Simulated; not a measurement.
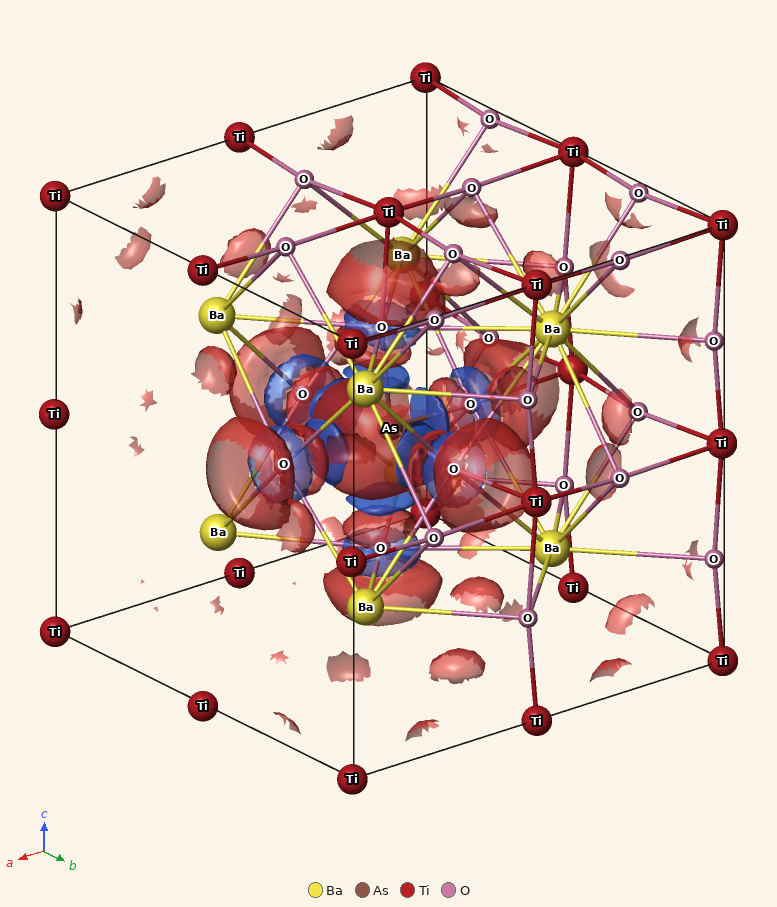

As on a titanium site in BaTiO3 (40-site supercell, charge +1 at the neutral defect's positions). Change of density from the neutral defect, for each electron removed, positive where density is lost: red surfaces at +0.005 and blue ones at −0.005 1/Å³, in the supercell (defect at the centre) seen at an oblique angle (the regions close to the nuclei are left out). Cores are masked to 1.0 Å (Ba), 0.8 Å (As), 1.0 Å (Ti) and 0.6 Å (O).

Host space group Pm-3m; k mesh 2×2×2, Gaussian smearing of 0.05 eV; spin-polarised; the charge is compensated by a uniform background, with no correction for the cell's size. Periodic copies of the defect are only 8.0 Å apart, so its states may overlap. The defect started at one place with small seeded moments; other sites and spin states weren't tried.

The calculation used DFT PBE, scalar-relativistic, plane waves, PAW.

Core electrons are frozen (PAW), so the fields are smoothed inside the atomic spheres.

> Where does the charge come from or go?

The map is the change of the whole density, so it holds the host's screening as well as the carrier: about 30 % of it stands above the even share that like atoms far from the site hold, and about 25 % lies on the four atoms within 1.9 Å of the site, out of 40. The largest shares are on the As atom at the site (10 %). Shares are sums over atomic cells sized by the Bader volumes. Neither charge state keeps a moment in this calculation; in the one with an odd electron count both spins share partly filled bands, which isn't shown to be the ground state. The charged cell has no gap at its Fermi level and the moment changes by less than the charge: the charge is exchanged largely with partly filled bands or levels, so in this small cell it isn't a clean charge state of the defect, whatever the isolated defect does. The neutral cell has no gap at its Fermi level: its highest electrons sit in a partly filled band, so moments needn't be whole; PBE's narrow gaps, its spreading of carriers and the small cell can add to this.

Time and hardware: 4 timed runs behind this (inputs of 40 atoms) took 7.1 s to 5.4 min of wall time each, on 4 threads of Arm Neoverse V1. Launch command: `dft run input.yaml --threads 4 --pin off --max-ram 10240MiB --backend cpu --events-out ev --progress --plain --runs-dir out`. The machines were shared, and the program was a development build.
